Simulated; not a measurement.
A series of calculations on Ti₃Al

**1. Relaxation**

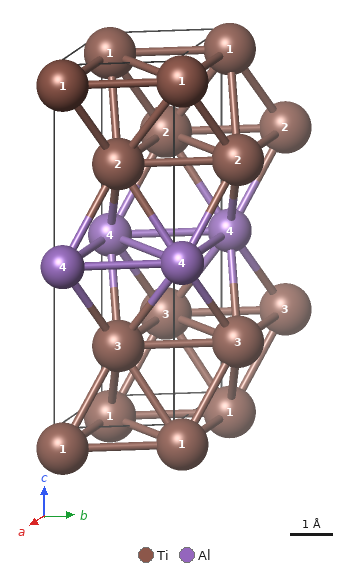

Starting structure of solid Ti3Al (set up in P-6m2). The picture is a ball-and-stick view of the cell of the calculation, repeated 2 × 2 × 1 with one cell outlined, seen from a free direction.

The calculation used DFT PBEsol, scalar-relativistic, plane waves, PAW.

The input:
```yaml
crystal:
  lattice:
    - [2.9275422229, 0.0, 0.0]
    - [-1.4637711114, 2.5353259357, 0.0]
    - [0.0, 0.0, 9.226362]
  atoms:
    - { symbol: Ti, position: [0.66666667, 0.33333333, 0.0] }
    - { symbol: Ti, position: [0.33333333, 0.66666667, 0.750594] }
    - { symbol: Ti, position: [0.33333333, 0.66666667, 0.249406] }
    - { symbol: Al, position: [0.66666667, 0.33333333, 0.5] }
basis:
  ecutwfc: 420
kpoints:
  mp_grid: { grid: [18, 18, 6] }
hamiltonian:
  xc: pbesol
scf:
  occupations: { method: gaussian, width: 0.1 }
output:
  forces: true
  stress: true
  eigenvalues: true
relax:
  adjacent_minimum: "off"
  f_tol: 0.005
  max_steps: 80
  cell: { stress_tol: 0.05 }
```

Command:
```bash
dft run input.yaml --threads 1 --pin off --max-ram 2560MiB --backend cpu --events-out ev --progress --plain --runs-dir out
```

### Predict the outcome.

The largest moves relative to the cell, 0.005 Å, are those of Ti2 and Ti3. Ti3 goes along −c. Al stays in place. The volume changes by −3.1 %, with a = b 2.928 → 2.896 Å (−1.1 %), c 9.226 → 9.139 Å (−0.9 %). Among the contacts that change: Ti1–Ti2 2.855 → 2.823 Å, Ti1–Ti1 2.928 → 2.896 Å, Al4–Al4 2.928 → 2.896 Å, Ti2–Al4 2.864 → 2.840 Å. The space group stays P-6m2 (No. 187). The energy falls by 5.9 meV per atom in 2 accepted moves (4 points after the start). The largest force component goes from 0.066 to 0.00015 eV/Å. Pressure: −3.46 GPa at the start and −0.01 GPa at the end. The line search rejected the trial step at point 1 of the run, counted from 0. At 1 point the geometry stayed and the basis and grid were re-selected for the new cell (energy shift of 0.1 meV per atom at most each time). The run took 69 s on 1 thread of Intel(R) Xeon(R) Platinum 8488C (Sapphire Rapids), with other jobs on the host, peak memory 0.55 GiB.

The end point in the same view:

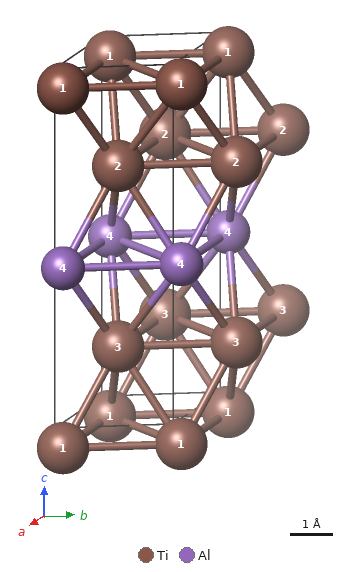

**2. Scan**

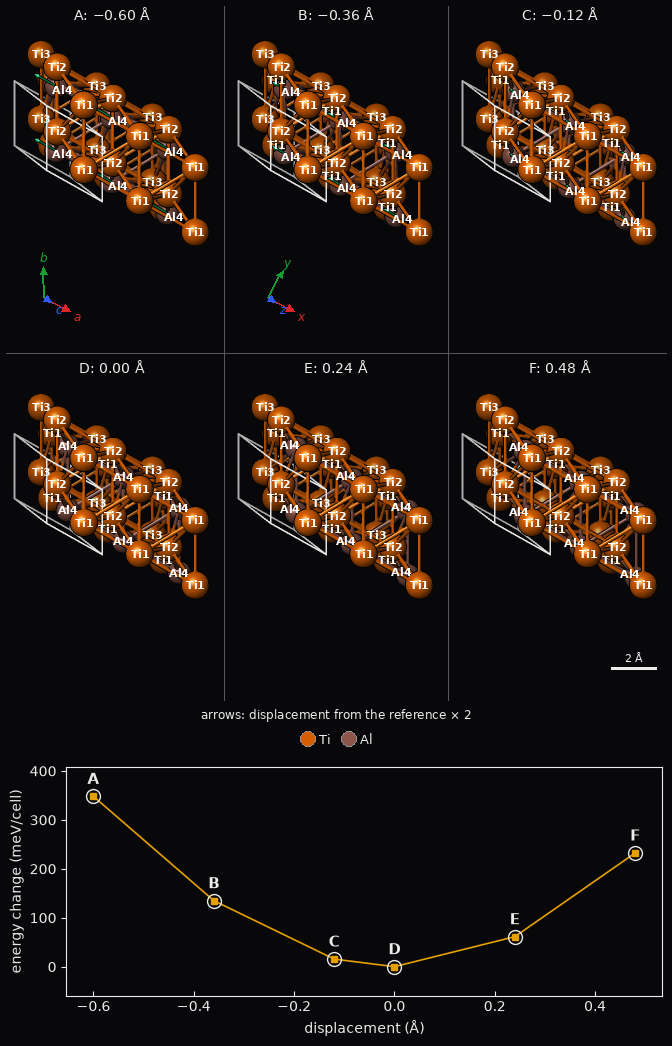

Energy scan for solid Ti3Al (P-6m2), in which Al4 (one in each cell of 4 atoms) is moved along Cartesian [1 0 0], all else fixed. The lettered frames are marked on the plot. The picture is a ball-and-stick view of the cell of the calculation, repeated 3 × 2 × 1 with one cell outlined, seen along the c axis, with a slight tilt. Green arrows: displacements from the reference.

These are results of DFT PBEsol, scalar-relativistic, plane waves, PAW, not measurements. Set-up: plane-wave cutoff 420 eV; k-point mesh 18 × 18 × 6; occupations gaussian; smearing width 0.15 eV; no spin polarisation. Energies (free energies at the smearing named) are counted from the relaxed crystal.

> Read off the main features of the energy profile.

Of the computed points the lowest is at the displacement 0.00 Å, 0 meV/cell. A fit over the points gives a curvature at zero of about 2.1 eV/Å². At the highest point the shortest interatomic distance is 2.59 Å, against 2.82 Å in the reference. The distortion takes the space group from P-6m2 to Pm.

**3. Scan**

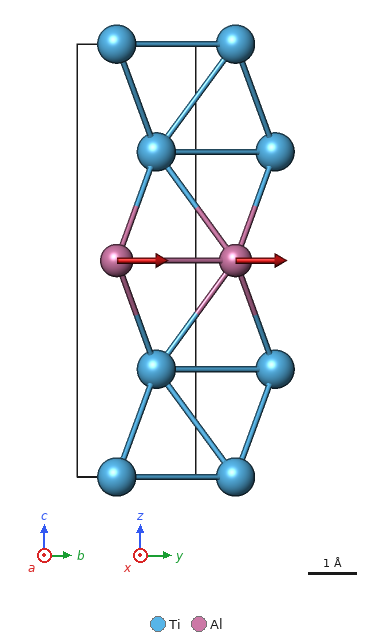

A scan of a crystal of Ti₃Al (P-6m2): the whole Al sublattice is shifted rigidly, along Cartesian [0 1 0], all else fixed. The picture shows the reference cell. The red arrows give the direction of positive displacement. The picture is a ball-and-stick view of the cell of the calculation, repeated 1 × 1 × 1 with one cell outlined, repeated 2 × 2 × 1 with one cell outlined, seen along the a axis.

Method: DFT PBEsol, scalar-relativistic, plane waves, PAW. (plane-wave cutoff 420 eV; k-point mesh 18 × 18 × 6; occupations gaussian; smearing width 0.15 eV; no spin polarisation). Energies (free energies at the smearing named) are counted from the relaxed crystal.

Input
```yaml
crystal:
  lattice:
    - [2.8957824532, 0.0, 0.0]
    - [-1.4478912266, 2.5078211683, 0.0]
    - [0.0, 0.0, 9.1393541757]
  atoms:
    - { symbol: Ti, position: [0.6666666667, 0.3333333333, 0.0] }
    - { symbol: Ti, position: [0.3333333333, 0.6666666667, 0.7511761438] }
    - { symbol: Ti, position: [0.3333333333, 0.6666666667, 0.2488238562] }
    - { symbol: Al, position: [0.6666666667, 0.3333333333, 0.5] }
basis:
  ecutwfc: 420
kpoints:
  mp_grid: { grid: [18, 18, 6] }
hamiltonian:
  xc: pbesol
scf:
  occupations: { method: gaussian, width: 0.15 }
output:
  forces: true
  stress: true
  eigenvalues: true
```

Launched with:
```bash
dft run input.yaml --threads 1 --pin off --max-ram 2560MiB --backend cpu --events-out ev --progress --plain --runs-dir out
```

Question: What energies does the calculation give (the displacement: −0.300, −0.225, −0.150, −0.075, 0.000, 0.075, 0.150, 0.225, 0.300 Å)?

Answer:
| displacement (Å) | ΔE (meV/cell) |
| --- | --- |
| −0.300 | 117.6 |
| −0.225 | 63.7 |
| −0.150 | 27.1 |
| −0.075 | 6.4 |
| 0.000 | 0.0 |
| 0.075 | 5.7 |
| 0.150 | 21.3 |
| 0.225 | 44.3 |
| 0.300 | 72.2 |

Of the computed points the lowest is at the displacement 0.00 Å, 0.0 meV/cell. A fit over the points gives a curvature at zero of about 2.2 eV/Å² per cell. The well is lopsided: at ±0.300 Å the energy is 1.6 times higher on the negative side. At the highest point the shortest interatomic distance is 2.67 Å, against 2.82 Å in the reference. The distortion takes the space group from P-6m2 to Amm2.

As a plot:

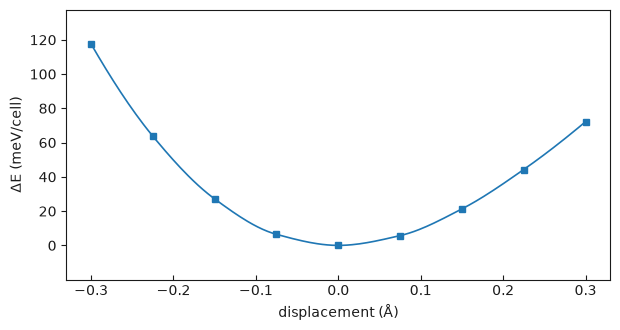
